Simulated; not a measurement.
Consider P.

Space group Imma; not relaxed (largest force 0.4 eV/Å); the calculation finds a residual pressure of about 3 GPa at this fixed cell. The cell comes from a database of computed structures, not from a measurement.

```cif
data_structure
_symmetry_space_group_name_H-M 'P 1'
_symmetry_Int_Tables_number 1
_cell_length_a 3.3830
_cell_length_b 5.0303
_cell_length_c 3.7179
_cell_angle_alpha 90.000
_cell_angle_beta 90.000
_cell_angle_gamma 90.000
_cell_volume 63.27
loop_
_atom_site_label
_atom_site_type_symbol
_atom_site_fract_x
_atom_site_fract_y
_atom_site_fract_z
_atom_site_occupancy
P1 P 0.00000 0.75000 0.05331 1
P2 P 0.50000 0.25000 0.55331 1
P3 P 0.00000 0.25000 0.94669 1
P4 P 0.50000 0.75000 0.44669 1
```

All numbers below come from DFT PBE, scalar-relativistic, plane waves, PAW.

### Which states lie at the band edges, or at the Fermi level if it is a metal?

The calculation finds no gap at the Fermi level.
The states at the Fermi level: P 3p (80 %) and P 3s (20 %) by Löwdin projection on a minimal orbital set.

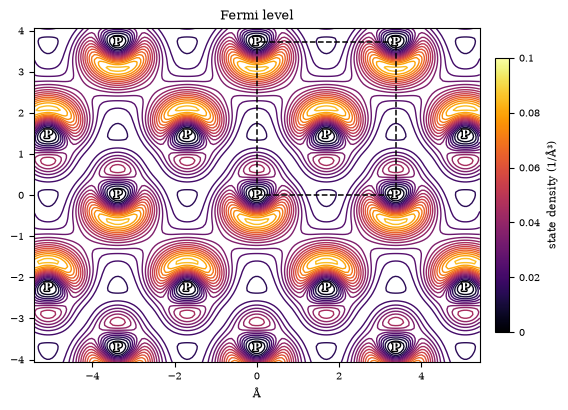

Computed densities of these states (window −0.25 to +0.25 eV about the Fermi level) on the (010) plane of the conventional cell.

Core electrons are frozen (PAW), so the fields are smoothed inside the atomic spheres.

Cost of the run: 9.5 s on 1 thread of Arm Neoverse N1, with other jobs on the host, peak memory 0.34 GiB.
